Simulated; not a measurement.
The structure in question:

```cif
data_structure
_symmetry_space_group_name_H-M 'I m -3 m'
_symmetry_Int_Tables_number 229
_cell_length_a 3.2555
_cell_length_b 3.2555
_cell_length_c 3.2555
_cell_angle_alpha 90.000
_cell_angle_beta 90.000
_cell_angle_gamma 90.000
_cell_volume 34.50
loop_
_atom_site_label
_atom_site_type_symbol
_atom_site_symmetry_multiplicity
_atom_site_Wyckoff_symbol
_atom_site_fract_x
_atom_site_fract_y
_atom_site_fract_z
_atom_site_occupancy
Ti1 Ti 2 a 0.00000 0.00000 0.00000 1
```

> Work out the structure from the coordinates.

The element is titanium. Space group: Im-3m (No. 229). Lattice: body-centred cubic. The prototype is body-centred cubic (W type). The cell holds two atoms. The coordination shell of Ti holds eight Ti in a cubic arrangement at 2.82 Å. Not all metal-metal contacts are counted. The bonds build a three-dimensional framework.

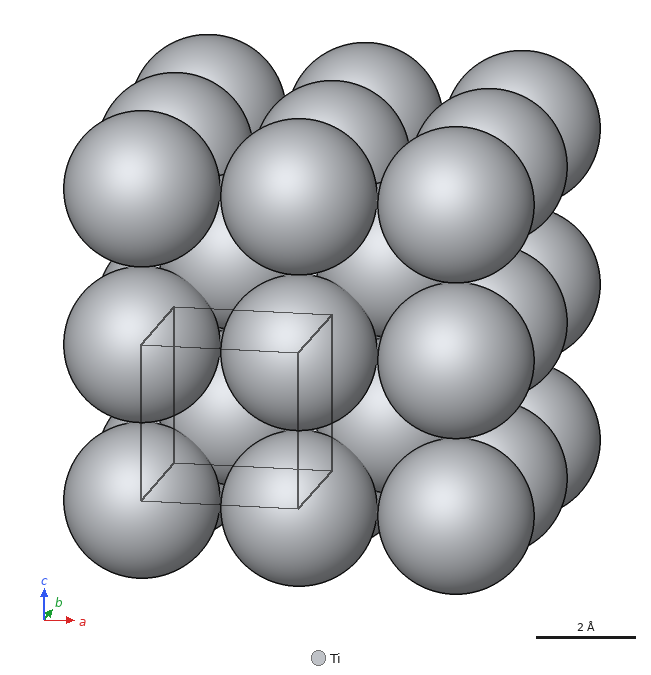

This space-filling model is shown slightly off an axis. 2×2×2 cells are drawn; the solid outline is the conventional unit cell.

The structure was taken from a measured structure from the Crystallography Open Database. Earlier steps of the study may have refined or changed the cell and positions. An electronic-structure calculation with the program was run on it.

A run of the PBE single point behind this (22 atoms in its input) took 22 s of wall time on 4 threads of AMD EPYC 9R45 (Zen 5), with a peak memory of 3.5 GiB. The command was `dft run input.yaml --threads 4 --pin off --max-ram 11264MiB --backend cpu --events-out ev --progress --plain --runs-dir out`. The host was shared with other jobs. The program was a development build.
